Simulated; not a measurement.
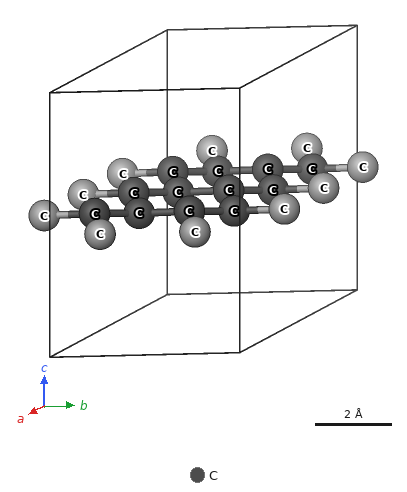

Figure 1. The structure as given in the input (ball-and-stick view of the 3 × 2 repeat of the cell, with the vacuum cut short, seen slightly off an axis; neighbours outside the cell are drawn fainter).

**Run report: C, single-point calculation**

- system: C (P-3m1, 2 atoms in the cell)
- method: DFT, PBEsol, plane waves, PAW, no spin polarisation

The structure derives from a Materials Project entry. Some settings of this run were made unusual or wrong on purpose.

The input
```yaml
crystal:
  lattice:
    - [2.5208165609, 0.0, 0.0]
    - [-1.2604082804, 2.18309118, 0.0]
    - [0.0, 0.0, 8.620292814]
  atoms:
    - { symbol: C, position: [0.33333333, 0.66666667, -0.0117318521] }
    - { symbol: C, position: [0.66666667, 0.33333333, 0.0117318521] }
basis:
  ecutwfc: 420
kpoints:
  mp_grid: { grid: [18, 18, 4] }
hamiltonian:
  xc: pbesol
scf:
  occupations: { method: gaussian, width: 0.1 }
  mixing: { algorithm: broyden, beta: 1.0, ndim: 1, preconditioner: none }
  max_iter: 80
output:
  forces: true
  eigenvalues: true
  stress: true
```

Hardware: 1 thread of an x86-64 CPU, shared host.

Launched with:
```bash
dft run input.yaml --threads 1 --pin off --max-ram 1331MiB --backend cpu --events-out ev --progress --plain --runs-dir out
```

The program's output
```
Engine: dft, x86_64-unknown-linux-gnu
Pseudopotentials: kind: paw
Pseudopotential: C, paw, valence charge 4, recommended cutoff 420 eV (normal), C.paw
Functional definition: PBEsol
  exchange = pbesol_x
  correlation = pbesol_c
Crystal: 2 atoms, lattice volume = 47.439 Å³
Basis set: ecut = 420 eV, 935 PW (Γ), exchange–correlation on 36×36×120 points (8 copies of the dense FFT grid, shifted against one another)
Bands: 8, of which v1, the nominal top of the filled ones, is band 4 counted from 1 (3 counted from 0)
Symmetry: 12 space group operations
Space group: P-3m1 (ITA 164), of the structure as read, at distance tolerance 3.6e-5 Å
k-points: 138 of 1296
Non-local potential: C, projectors of the file, l = 0: 2, l = 1: 2, l = 2: 1
PAW form: soft (Blöchl's): semilocal exchange-correlation on the pseudo side does not see the compensation charge
PAW frozen core: C, regenerated for the run's functional, and the local potential with it (the file was generated under x = pbe(κ = 0.804, μ = 0.2195149727645171), c = pbe(β = 0.06672455060314922))
PAW one-centre angular grid: C, 110 points (default); XC on 64 Gauss nodes
Initial density: superposition of atomic densities (neutral atoms: chi_scale 0, normalization atom), corrected by the library's trained network
Initial wavefunctions: pseudopotential atomic-orbital guess
Functional: x = pbesol(κ = 0.804, μ = 0.12345679012345678), c = pbesol(β = 0.046)
SCF iter   1: F=—  HF=-492.941919 eV  |F-HF|=—  |Δ(HF+E_count)|=         —  Δρ=2.11e-3  dr2=1.10e-3  ethr=1.77e-3  ⟨swp⟩=5.9  Hψ=8324  notcnv=0
SCF iter   2: F=—  HF=-492.942532 eV  |F-HF|=—  |Δ(HF+E_count)|=   6.12e-4  Δρ=2.67e-4  dr2=1.99e-5  ethr=1.37e-5  ⟨swp⟩=2.2  Hψ=3239  notcnv=0  κ⁻¹=1.0e0(r=1)
SCF iter   3: F=—  HF=-492.942525 eV  |F-HF|=—  |Δ(HF+E_count)|=   6.56e-6  Δρ=3.28e-5  dr2=3.80e-7  ethr=2.49e-7  ⟨swp⟩=2.5  Hψ=1702  notcnv=0  κ⁻¹=1.0e0(r=1)
SCF iter   4: F=-492.942525 eV  HF=-492.942525 eV  |F-HF|=3.12e-8  |Δ(HF+E_count)|=   1.22e-7  Δρ=7.89e-6  dr2=4.26e-8  ethr=1.25e-9  ⟨swp⟩=7.3  Hψ=6474  notcnv=0
SCF 1 converged in 4 iterations: F = -492.942525 eV  dr2 = 4.26e-8
  greatest PAW one-centre occupation: 0.657 electrons in one spin orbital (limit 2), on the C atom at site 1 (counted from 0), in its partial waves of l = 0
SCF converged after 4 iterations
Stability not checked: this state was not tested for a lower state beside it, because the mixer in use, unlike msr1, does not test its closes by its own steps (another_mixer; see scf.mixing.algorithm and scf.lower_state_search)
Free energy (F): -492.942525 eV
Harris-Foulkes:  -492.942525 eV  (|F-HF|=3.12e-8)
Internal energy: -492.941828 eV  (E = F + TS)
E sigma→0 (E₀):  -492.942177 eV
Entropy (-TS):   -0.000697 eV (-0.348 meV/atom)
Fermi energy:    -0.344547 eV
--- Per-component energies (eV) ---
  E_band       = -71.735609
  E_kinetic    = 176.128389
  E_local      = -1154.132470  (includes V_loc(G=0)·N_el)
  E_nonlocal   = 53.739765
  E_hartree    = 491.025790
  E_xc         = -93.725253
  E_vxc        = -116.388248  (∫ρ·V_xc dr)
  E_paw        = -190.336238  (= ΣΔE_a)
  E_vpaw       = -13.128351  (= ΣTr[D̂ρ^β])
  E_aug_tail   = 0.000014  (compensation charges beyond the density's cutoff)
  E_ewald      = 224.315974
  E_core_change = 0.042201  (= ΣΔE_core)
  E_smearing   = -0.000697  (= −TS)
  E_closure    = 0.000000  (closes the sum)
  Σ components = -492.942525   (vs F -492.942525, Δ=0.00e0)
--- Forces (eV/Å), atoms counted from 1 ---
  atom   1  C      0.00000000    -0.00000000     3.44431641
  atom   2  C     -0.00000000     0.00000000    -3.44431641
  max |Σ_I F_I| component: 4.44e-16 eV/Å
--- Stress (GPa, compression-positive) ---
      -10.682276      -0.000000      -0.000000
       -0.000000     -10.682276      -0.000000
       -0.000000      -0.000000      -2.354133
  P = ⅓ Tr σ = -7.9062 GPa (-79.062 kbar)
--- Band table (eV; the first three rows and the last of 138) ---
  k-point 0: bands = ["-19.1067", "-7.3905", "-2.9558", "-2.9558", "2.8802", "5.4255", "6.3113", "7.6015"]
  k-point 1: bands = ["-19.1066", "-7.3909", "-2.9556", "-2.9556", "3.0600", "4.5827", "7.3984", "7.6015"]
  k-point 2: bands = ["-19.1067", "-7.3912", "-2.9558", "-2.9558", "3.4311", "3.8850", "7.6010", "7.6010"]
  k-point 137: bands = ["-12.4501", "-12.4501", "-10.1118", "-0.3446", "-0.3446", "9.7075", "12.5141", "12.5141"]
```

Outcome

| quantity | value |
| --- | --- |
| outcome | converged |
| space group (tolerance 0.01 Å) | P-3m1 (164) |
| electrons treated | 8 |
| free energy | −492.9425 eV |
| Fermi energy | −0.345 eV |
| gap on the k-point mesh | none (metallic) |
| pressure | −7.91 GPa |
| largest force (length of the vector) | 3.444 eV/Å |
| wall time | 5.1 s |
| peak memory | 0.34 GiB |

A setting was made wrong on purpose: mixing far too strong (`scf.mixing`). It hardly changed the energy here: the run converged to that of the sound run within 1 meV per atom.
